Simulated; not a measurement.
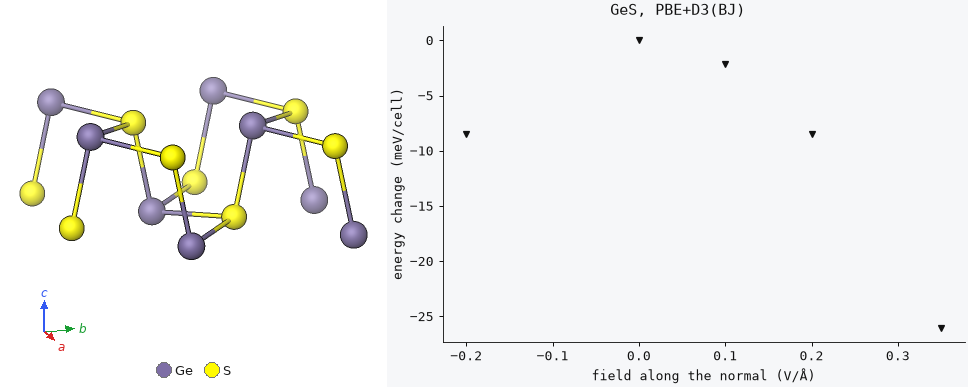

The picture above shows the energy change against field along the normal for GeS (a slab or sheet, periodic in two directions). The slab (repeated in the plane, vacuum cut away) is drawn beside the plot.

Starting cell:
```
CELL_PARAMETERS angstrom
3.68885 0.00000 0.00000
0.00000 4.27938 0.00000
0.00000 0.00000 31.35073
ATOMIC_POSITIONS crystal
Ge 0.75000 0.62769 0.45927
S 0.25000 0.01235 0.46555
S 0.75000 0.51235 0.53445
Ge 0.25000 0.12769 0.54073
```

Calculation: a free-standing sheet in an external electric field along +c, atoms held, the sheet is isolated along c, plane waves with PAW datasets, Γ-centred k mesh. Level: PBE with D3(BJ), no spin polarisation.

| setting | value |
| --- | --- |
| wave cutoff | 420 eV |
| k mesh | 8×6×1 |
| occupations | Gaussian |
| smearing width | 0.02 eV |
| cell kind | slab |
| boundary | isolated |

### What polarisability and permanent dipole follow from the curve?

A parabola through the points at small field, E = −pF − αF²/2, gives a polarisability α of 0.42 e·Å²/V per cell and a dipole p of 0.000 e·Å, zero within the fit.

### How does the energy change depend on the field?

Among the computed points it is highest at 0.00 V/Å and falls on both sides, to −8.49 meV/cell at −0.20 V/Å and −26.02 meV/cell at 0.35 V/Å, as the field polarises the system.

Caveats: xc potential rough in thin density.

The computed values:

```csv
field along the normal (V/Å),energy change (meV/cell)
-0.20,-8.49
0.00,0.00
0.10,-2.12
0.20,-8.49
0.35,-26.02
```

Time and hardware: 4 timed runs behind this (PBE+D3(BJ) single point; inputs of 4 atoms) needed 18 to 19 s of wall time each, on 2 threads of Intel Xeon Platinum 8375C (Ice Lake). Launch command: `dft run input.yaml --threads 2 --pin off --max-ram 5120MiB --backend cpu --events-out ev --progress --plain --runs-dir out`. The hosts were shared with other jobs. The program was a development build.
